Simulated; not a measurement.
**Geometry relaxation, with input and output: Ti$_{9}$AlO$_{20}$ (part 3 of 3)**

The same run, continued: Ti$_{9}$AlO$_{20}$ (defect cell, 30 atoms in the cell); DFT PBEsol, scalar-relativistic, plane waves, PAW, spin-polarised; cutoff 420 eV, 2×2×2 k-mesh, Gaussian smearing of 0.02 eV, collinear spins. The structure derives from a Materials Project entry. It belongs to a series of runs on one base structure; here: Al_Ti, charge +0, atoms relaxed at the host's cell.

## File populations.tsv, continued
```
15	O	0_2S	-	0.874462	0.874037
15	O	1_2P	-	2.449266	2.418737
16	O	0_2S	-	0.874462	0.874037
16	O	1_2P	-	2.449266	2.418737
17	O	0_2S	-	0.874742	0.874205
17	O	1_2P	-	2.451971	2.411780
18	O	0_2S	-	0.874742	0.874205
18	O	1_2P	-	2.451971	2.411780
19	O	0_2S	-	0.855179	0.854637
19	O	1_2P	-	2.486329	2.441018
20	O	0_2S	-	0.876472	0.875943
20	O	1_2P	-	2.456556	2.409118
21	O	0_2S	-	0.858014	0.856532
21	O	1_2P	-	2.508589	2.400965
22	O	0_2S	-	0.876472	0.875943
22	O	1_2P	-	2.456556	2.409118
23	O	0_2S	-	0.876982	0.875915
23	O	1_2P	-	2.467621	2.391031
24	O	0_2S	-	0.858014	0.856532
24	O	1_2P	-	2.508589	2.400965
25	O	0_2S	-	0.855179	0.854637
25	O	1_2P	-	2.486329	2.441018
26	O	0_2S	-	0.874462	0.874037
26	O	1_2P	-	2.449266	2.418737
27	O	0_2S	-	0.874462	0.874037
27	O	1_2P	-	2.449266	2.418737
28	O	0_2S	-	0.874742	0.874205
28	O	1_2P	-	2.451971	2.411780
29	O	0_2S	-	0.874742	0.874205
29	O	1_2P	-	2.451971	2.411780
```

## Trajectory as extended XYZ (Å, eV, eV/Å), 7 frames, from step=1 to step=7
```
30
Lattice="-5.6532 1.8844 -4.7792 -1.8844 -5.6532 4.7792 1.8844 5.6532 4.7792" Properties=species:S:1:pos:R:3:forces:R:3 step=1 energy=-34046.11014
Al   -1.8844    1.8844    4.7792    0.0000   0.0000   0.0000
Ti    0.0000    0.0000    0.0000    0.4858   0.1008  -0.0537
Ti   -3.7688    3.7688    0.0000   -0.4858  -0.1008  -0.0537
Ti   -3.7688    0.0000    0.0000    0.1008  -0.4858   0.0537
Ti   -1.8844   -1.8844    4.7792   -0.1008   0.4858   0.0537
Ti   -3.7688    1.8844    2.3896    0.3261  -0.0146   0.2652
Ti   -1.8844    0.0000    7.1687    0.0146   0.3261  -0.2652
Ti    0.0000    1.8844    2.3896   -0.3261   0.0146   0.2652
Ti   -5.6532    0.0000   -2.3896    0.0000   0.0000   0.0000
Ti   -3.7688   -1.8844    2.3896   -0.0146  -0.3261  -0.2652
O    -3.7688    1.8844    4.3723    0.1856  -0.0086   0.2921
O    -1.8844    0.0000   -0.4069   -0.0686   0.0143   0.0887
O     0.0000    1.8844    4.3723   -0.1856   0.0086   0.2921
O    -5.6532    0.0000   -0.4069    0.0000   0.0000   0.0236
O    -3.7688   -1.8844    4.3723    0.0686  -0.0143   0.0887
O    -3.7688    0.0000    1.9827   -0.0213  -0.0212   0.0273
O     0.0000    3.7688    1.9827    0.0213   0.0212   0.0273
O    -5.6532    1.8844   -2.7965    0.0020  -0.1429   0.0616
O    -3.7688    3.7688    1.9827   -0.0020   0.1429   0.0616
O    -3.7688   -3.7688    1.9827    0.0000   0.0000  -0.3817
O    -3.7688    1.8844    0.4069    0.0143   0.0686  -0.0887
O    -1.8844    0.0000    5.1860    0.0086   0.1856  -0.2921
O    -1.8844   -3.7688    5.1860   -0.0143  -0.0686  -0.0887
O    -3.7688    5.6532    0.4069    0.0000   0.0000  -0.0236
O    -3.7688   -1.8844    0.4069   -0.0086  -0.1856  -0.2921
O    -1.8844    1.8844    2.7965    0.0000   0.0000   0.3817
O    -5.6532    1.8844    2.7965    0.0212  -0.0213  -0.0273
O    -5.6532   -1.8844    2.7965   -0.0212   0.0213  -0.0273
O    -1.8844    5.6532    2.7965   -0.1429  -0.0020  -0.0616
O    -1.8844   -1.8844    2.7965    0.1429   0.0020  -0.0616
30
Lattice="-5.6532 1.8844 -4.7792 -1.8844 -5.6532 4.7792 1.8844 5.6532 4.7792" Properties=species:S:1:pos:R:3:forces:R:3 step=2 energy=-34046.18346
Al   -1.8844    1.8844    4.7792    0.0000   0.0000   0.0000
Ti    0.0134    0.0061    0.0036    0.3483   0.1126  -0.0453
Ti   -3.7822    3.7627    0.0036   -0.3483  -0.1126  -0.0453
Ti   -3.7627   -0.0134   -0.0036    0.1126  -0.3483   0.0453
Ti   -1.8905   -1.8710    4.7756   -0.1126   0.3483   0.0453
Ti   -3.7592    1.8806    2.4031    0.2213  -0.0440   0.0632
Ti   -1.8806    0.0095    7.1552    0.0440   0.2213  -0.0632
Ti   -0.0095    1.8882    2.4031   -0.2213   0.0440   0.0632
Ti   -5.6532    0.0000   -2.3896    0.0000   0.0000   0.0000
Ti   -3.7726   -1.8939    2.3760   -0.0440  -0.2213  -0.0632
O    -3.7594    1.8849    4.3894    0.0137  -0.0023   0.2283
O    -1.8759    0.0025   -0.4128   -0.1703   0.0148   0.0917
O    -0.0094    1.8839    4.3894   -0.0137   0.0023   0.2283
O    -5.6532    0.0000   -0.4055    0.0000   0.0000   0.0262
O    -3.7773   -1.8869    4.3664    0.1703  -0.0148   0.0917
O    -3.7672   -0.0055    1.9820   -0.0141  -0.0641   0.0061
O    -0.0016    3.7743    1.9820    0.0141   0.0641   0.0061
O    -5.6541    1.8851   -2.7897   -0.0035  -0.0636   0.0258
O    -3.7679    3.7681    1.9894    0.0035   0.0636   0.0258
O    -3.7688   -3.7688    1.9638    0.0000   0.0000  -0.2430
O    -3.7663    1.8759    0.4128    0.0148   0.1703  -0.0917
O    -1.8849    0.0094    5.1689    0.0023   0.0137  -0.2283
O    -1.8869   -3.7602    5.1919   -0.0148  -0.1703  -0.0917
O    -3.7688    5.6532    0.4055    0.0000   0.0000  -0.0262
O    -3.7683   -1.8938    0.3897   -0.0023  -0.0137  -0.2283
O    -1.8844    1.8844    2.8154    0.0000   0.0000   0.2430
O    -5.6477    1.8860    2.7972    0.0641  -0.0141  -0.0061
O    -5.6587   -1.8860    2.7972   -0.0641   0.0141  -0.0061
O    -1.8837    5.6541    2.7897   -0.0636   0.0035  -0.0258
O    -1.8851   -1.8853    2.7897    0.0636  -0.0035  -0.0258
30
Lattice="-5.6532 1.8844 -4.7792 -1.8844 -5.6532 4.7792 1.8844 5.6532 4.7792" Properties=species:S:1:pos:R:3:forces:R:3 step=3 energy=-34046.23994
Al   -1.8844    1.8844    4.7792    0.0000   0.0000   0.0000
Ti    0.0384    0.0181    0.0077    0.1079   0.0271   0.0248
Ti   -3.8072    3.7507    0.0077   -0.1079  -0.0271   0.0248
Ti   -3.7507   -0.0384   -0.0077    0.0271  -0.1079  -0.0248
Ti   -1.9025   -1.8460    4.7714   -0.0271   0.1079  -0.0248
Ti   -3.7363    1.8676    2.4165   -0.0928   0.0109  -0.2319
Ti   -1.8676    0.0325    7.1418   -0.0109  -0.0928   0.2319
Ti   -0.0325    1.9012    2.4165    0.0928  -0.0109  -0.2319
Ti   -5.6532    0.0000   -2.3896    0.0000   0.0000   0.0000
Ti   -3.7856   -1.9169    2.3626    0.0109   0.0928   0.2319
O    -3.7505    1.8849    4.4244   -0.0430  -0.0124   0.0089
O    -1.8746    0.0103   -0.4125   -0.0512   0.0163  -0.0642
O    -0.0183    1.8839    4.4244    0.0430   0.0124   0.0089
O    -5.6532    0.0000   -0.4005    0.0000   0.0000  -0.0494
O    -3.7786   -1.8947    4.3667    0.0512  -0.0163  -0.0642
O    -3.7647   -0.0264    1.9795   -0.0023   0.0674  -0.0226
O    -0.0041    3.7952    1.9795    0.0023  -0.0674  -0.0226
O    -5.6594    1.8903   -2.7824   -0.0214   0.0033   0.0288
O    -3.7626    3.7629    1.9968    0.0214  -0.0033   0.0288
O    -3.7688   -3.7688    1.9313    0.0000   0.0000  -0.0579
O    -3.7585    1.8746    0.4125    0.0163   0.0512   0.0642
O    -1.8849    0.0183    5.1339    0.0124  -0.0430  -0.0089
O    -1.8947   -3.7590    5.1916   -0.0163  -0.0512   0.0642
O    -3.7688    5.6532    0.4005    0.0000   0.0000   0.0494
O    -3.7683   -1.9027    0.3548   -0.0124   0.0430  -0.0089
O    -1.8844    1.8844    2.8478    0.0000   0.0000   0.0579
O    -5.6268    1.8885    2.7997   -0.0674  -0.0023   0.0226
O    -5.6796   -1.8885    2.7997    0.0674   0.0023   0.0226
O    -1.8785    5.6594    2.7824    0.0033   0.0214  -0.0288
O    -1.8903   -1.8906    2.7824   -0.0033  -0.0214  -0.0288
30
Lattice="-5.6532 1.8844 -4.7792 -1.8844 -5.6532 4.7792 1.8844 5.6532 4.7792" Properties=species:S:1:pos:R:3:forces:R:3 step=4 energy=-34046.25901
Al   -1.8844    1.8844    4.7792    0.0000   0.0000   0.0000
Ti    0.0542    0.0188    0.0104    0.0604  -0.0185   0.0065
Ti   -3.8229    3.7500    0.0104   -0.0604   0.0185   0.0065
Ti   -3.7500   -0.0542   -0.0104   -0.0185  -0.0604  -0.0065
Ti   -1.9032   -1.8302    4.7688    0.0185   0.0604  -0.0065
Ti   -3.7402    1.8673    2.3974    0.0391   0.0350  -0.0712
Ti   -1.8673    0.0286    7.1609   -0.0350   0.0391   0.0712
Ti   -0.0286    1.9015    2.3974   -0.0391  -0.0350  -0.0712
Ti   -5.6532    0.0000   -2.3896    0.0000   0.0000   0.0000
Ti   -3.7859   -1.9130    2.3818    0.0350  -0.0391   0.0712
O    -3.7503    1.8767    4.4277   -0.0391  -0.0035   0.0182
O    -1.8797    0.0093   -0.4168    0.0228   0.0078  -0.0357
O    -0.0185    1.8921    4.4277    0.0391   0.0035   0.0182
O    -5.6532    0.0000   -0.4064    0.0000   0.0000   0.0148
O    -3.7735   -1.8937    4.3624   -0.0228  -0.0078  -0.0357
O    -3.7683   -0.0296    1.9730    0.0134   0.0463   0.0026
O    -0.0005    3.7984    1.9730   -0.0134  -0.0463   0.0026
O    -5.6626    1.8887   -2.7752   -0.0023   0.0564  -0.0085
O    -3.7594    3.7645    2.0040    0.0023  -0.0564  -0.0085
O    -3.7688   -3.7688    1.9239    0.0000   0.0000   0.0472
O    -3.7595    1.8797    0.4168    0.0078  -0.0228   0.0357
O    -1.8767    0.0185    5.1306    0.0035  -0.0391  -0.0182
O    -1.8937   -3.7641    5.1959   -0.0078   0.0228   0.0357
O    -3.7688    5.6532    0.4064    0.0000   0.0000  -0.0148
O    -3.7765   -1.9029    0.3515   -0.0035   0.0391  -0.0182
O    -1.8844    1.8844    2.8553    0.0000   0.0000  -0.0472
O    -5.6236    1.8849    2.8061   -0.0463   0.0134  -0.0026
O    -5.6828   -1.8849    2.8061    0.0463  -0.0134  -0.0026
O    -1.8801    5.6626    2.7752    0.0564   0.0023   0.0085
O    -1.8887   -1.8938    2.7752   -0.0564  -0.0023   0.0085
30
Lattice="-5.6532 1.8844 -4.7792 -1.8844 -5.6532 4.7792 1.8844 5.6532 4.7792" Properties=species:S:1:pos:R:3:forces:R:3 step=5 energy=-34046.26081
Al   -1.8844    1.8844    4.7792    0.0000   0.0000   0.0000
Ti    0.0661    0.0209    0.0099    0.0003  -0.0284  -0.0420
Ti   -3.8349    3.7479    0.0099   -0.0003   0.0284  -0.0420
Ti   -3.7479   -0.0661   -0.0099   -0.0284  -0.0003   0.0420
Ti   -1.9053   -1.8183    4.7692    0.0284   0.0003   0.0420
Ti   -3.7364    1.8687    2.3845   -0.0223  -0.0482   0.0310
Ti   -1.8687    0.0324    7.1738    0.0482  -0.0223  -0.0310
Ti   -0.0324    1.9001    2.3845    0.0223   0.0482   0.0310
Ti   -5.6532    0.0000   -2.3896    0.0000   0.0000   0.0000
Ti   -3.7845   -1.9167    2.3947   -0.0482   0.0223  -0.0310
O    -3.7504    1.8743    4.4304    0.0346   0.0062   0.0214
O    -1.8760    0.0104   -0.4206   -0.0198  -0.0006   0.0359
O    -0.0184    1.8945    4.4304   -0.0346  -0.0062   0.0214
O    -5.6532    0.0000   -0.4049    0.0000   0.0000  -0.0598
O    -3.7772   -1.8948    4.3585    0.0198   0.0006   0.0359
O    -3.7654   -0.0301    1.9718    0.0086  -0.0333   0.0100
O    -0.0034    3.7989    1.9718   -0.0086   0.0333   0.0100
O    -5.6653    1.8944   -2.7754    0.0063  -0.1403   0.0120
O    -3.7567    3.7588    2.0038   -0.0063   0.1403   0.0120
O    -3.7688   -3.7688    1.9242    0.0000   0.0000   0.0316
O    -3.7583    1.8760    0.4206   -0.0006   0.0198  -0.0359
O    -1.8743    0.0184    5.1280   -0.0062   0.0346  -0.0214
O    -1.8948   -3.7604    5.1998    0.0006  -0.0198  -0.0359
O    -3.7688    5.6532    0.4049    0.0000   0.0000   0.0598
O    -3.7789   -1.9028    0.3488    0.0062  -0.0346  -0.0214
O    -1.8844    1.8844    2.8549    0.0000   0.0000  -0.0316
O    -5.6231    1.8878    2.8073    0.0333   0.0086  -0.0100
O    -5.6833   -1.8878    2.8073   -0.0333  -0.0086  -0.0100
O    -1.8744    5.6653    2.7754   -0.1403  -0.0063  -0.0120
O    -1.8944   -1.8965    2.7754    0.1403   0.0063  -0.0120
30
Lattice="-5.6532 1.8844 -4.7792 -1.8844 -5.6532 4.7792 1.8844 5.6532 4.7792" Properties=species:S:1:pos:R:3:forces:R:3 step=6 energy=-34046.26335
Al   -1.8844    1.8844    4.7792    0.0000   0.0000   0.0000
Ti    0.0661    0.0180    0.0069   -0.0008  -0.0070   0.0081
Ti   -3.8349    3.7508    0.0069    0.0008   0.0070   0.0081
Ti   -3.7508   -0.0661   -0.0069   -0.0070   0.0008  -0.0081
Ti   -1.9024   -1.8183    4.7722    0.0070  -0.0008  -0.0081
Ti   -3.7368    1.8689    2.3842    0.0070   0.0114  -0.0034
Ti   -1.8689    0.0320    7.1741   -0.0114   0.0070   0.0034
Ti   -0.0320    1.8999    2.3842   -0.0070  -0.0114  -0.0034
Ti   -5.6532    0.0000   -2.3896    0.0000   0.0000   0.0000
Ti   -3.7843   -1.9164    2.3949    0.0114  -0.0070   0.0034
O    -3.7488    1.8742    4.4310    0.0139   0.0014  -0.0022
O    -1.8780    0.0088   -0.4193   -0.0010   0.0022   0.0017
O    -0.0200    1.8945    4.4310   -0.0139  -0.0014  -0.0022
O    -5.6532    0.0000   -0.4052    0.0000   0.0000   0.0099
O    -3.7752   -1.8932    4.3598    0.0010  -0.0022   0.0017
O    -3.7631   -0.0313    1.9736   -0.0077  -0.0017   0.0006
O    -0.0057    3.8001    1.9736    0.0077   0.0017   0.0006
O    -5.6647    1.8891   -2.7763    0.0021   0.0017  -0.0029
O    -3.7573    3.7641    2.0028   -0.0021  -0.0017  -0.0029
O    -3.7688   -3.7688    1.9284    0.0000   0.0000   0.0062
O    -3.7600    1.8780    0.4193    0.0022   0.0010  -0.0017
O    -1.8742    0.0200    5.1273   -0.0014   0.0139   0.0022
O    -1.8932   -3.7624    5.1985   -0.0022  -0.0010  -0.0017
O    -3.7688    5.6532    0.4052    0.0000   0.0000  -0.0099
O    -3.7789   -1.9044    0.3481    0.0014  -0.0139   0.0022
O    -1.8844    1.8844    2.8507    0.0000   0.0000  -0.0062
O    -5.6219    1.8901    2.8056    0.0017  -0.0077  -0.0006
O    -5.6845   -1.8901    2.8056   -0.0017   0.0077  -0.0006
O    -1.8797    5.6647    2.7763    0.0017  -0.0021   0.0029
O    -1.8891   -1.8959    2.7763   -0.0017   0.0021   0.0029
30
Lattice="-5.6532 1.8844 -4.7792 -1.8844 -5.6532 4.7792 1.8844 5.6532 4.7792" Properties=species:S:1:pos:R:3:forces:R:3 step=7 energy=-34046.26335
Al   -1.8844    1.8844    4.7792    0.0000   0.0000   0.0000
Ti    0.0661    0.0180    0.0069   -0.0007  -0.0071   0.0081
Ti   -3.8349    3.7508    0.0069    0.0007   0.0071   0.0081
Ti   -3.7508   -0.0661   -0.0069   -0.0071   0.0007  -0.0081
Ti   -1.9024   -1.8183    4.7722    0.0071  -0.0007  -0.0081
Ti   -3.7368    1.8689    2.3842    0.0070   0.0115  -0.0033
Ti   -1.8689    0.0320    7.1741   -0.0115   0.0070   0.0033
Ti   -0.0320    1.8999    2.3842   -0.0070  -0.0115  -0.0033
Ti   -5.6532    0.0000   -2.3896    0.0000   0.0000   0.0000
Ti   -3.7843   -1.9164    2.3949    0.0115  -0.0070   0.0033
O    -3.7488    1.8742    4.4310    0.0140   0.0014  -0.0022
O    -1.8780    0.0088   -0.4193   -0.0010   0.0022   0.0017
O    -0.0200    1.8945    4.4310   -0.0140  -0.0014  -0.0022
O    -5.6532    0.0000   -0.4052    0.0000   0.0000   0.0099
O    -3.7752   -1.8932    4.3598    0.0010  -0.0022   0.0017
O    -3.7631   -0.0313    1.9736   -0.0077  -0.0017   0.0006
O    -0.0057    3.8001    1.9736    0.0077   0.0017   0.0006
O    -5.6647    1.8891   -2.7763    0.0021   0.0017  -0.0029
O    -3.7573    3.7641    2.0028   -0.0021  -0.0017  -0.0029
O    -3.7688   -3.7688    1.9284    0.0000   0.0000   0.0062
O    -3.7600    1.8780    0.4193    0.0022   0.0010  -0.0017
O    -1.8742    0.0200    5.1273   -0.0014   0.0140   0.0022
O    -1.8932   -3.7624    5.1985   -0.0022  -0.0010  -0.0017
O    -3.7688    5.6532    0.4052    0.0000   0.0000  -0.0099
O    -3.7789   -1.9044    0.3481    0.0014  -0.0140   0.0022
O    -1.8844    1.8844    2.8507    0.0000   0.0000  -0.0062
O    -5.6219    1.8901    2.8056    0.0017  -0.0077  -0.0006
O    -5.6845   -1.8901    2.8056   -0.0017   0.0077  -0.0006
O    -1.8797    5.6647    2.7763    0.0017  -0.0021   0.0029
O    -1.8891   -1.8959    2.7763   -0.0017   0.0021   0.0029
```

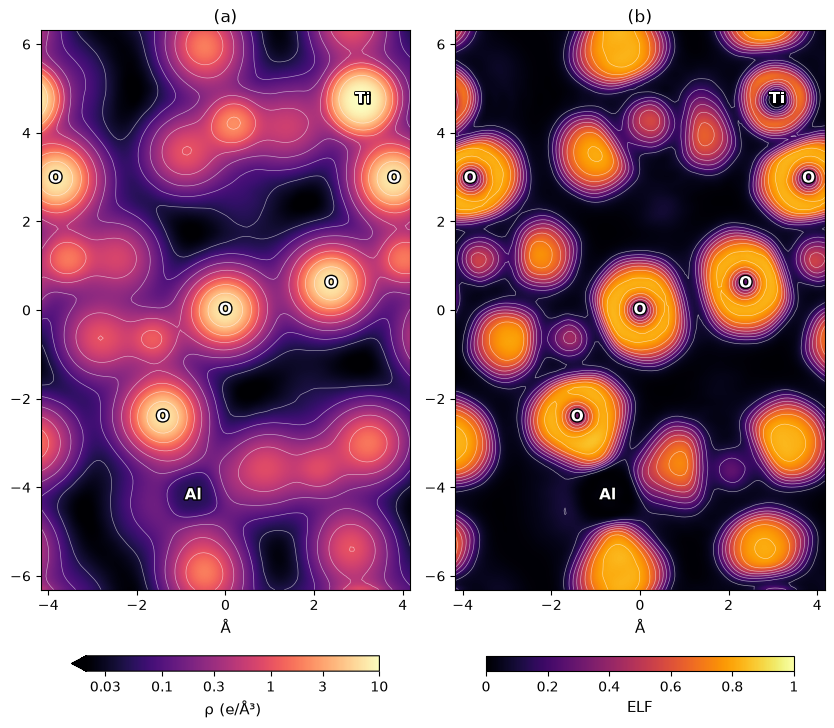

Figure 1. (a) valence charge density (pseudo); (b) electron localisation function on the (011) plane of the calculation cell. Al–O (1.90 Å): ρ is about 0.57 e/Å³ halfway; the ELF is about 0.80 at the midpoint. Ti–O (1.93 Å): ρ at the midpoint is about 0.76 e/Å³; the ELF is about 0.20 at the midpoint; no shared pair; the contact is polar. Away from the nuclei the density in this plane falls to 0.02 e/Å³ at its lowest. The strong features right at Ti lie inside the PAW spheres (semicore, d or f shells) and say nothing about bonding. In a PAW calculation such maps are meaningful between the atoms, not at the nuclei.

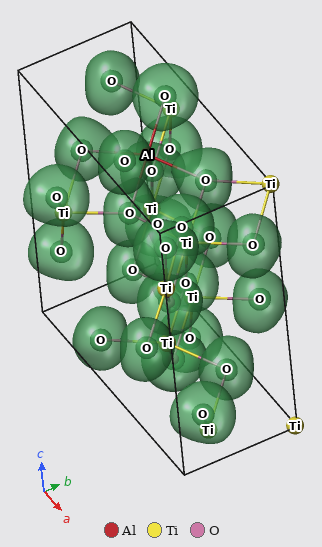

Figure 2. Isosurface of the ELF at 0.65 (green), seen slightly off an axis. Core shells and regions of very low density are left out. Sticks mark near contacts. The outline is the calculation cell. Along the contacts the grid gives the following. Ti–O (1.87 Å): the ELF is about 0.25 at the midpoint; a polar contact without a shared pair, in a metal. Al–O (1.90 Å): the ELF is about 0.80 at the midpoint.

Time and hardware: the PBEsol relaxation behind this (30 atoms in its input) took 74 s (wall time) on 8 threads of Arm Neoverse V1, with a peak memory of 1.7 GiB. The command was `dft run input.yaml --threads 8 --pin off --max-ram 16384MiB --backend cpu --events-out ev --progress --plain --runs-dir out`. The machine was shared, so the time is rough. The program was a development build.
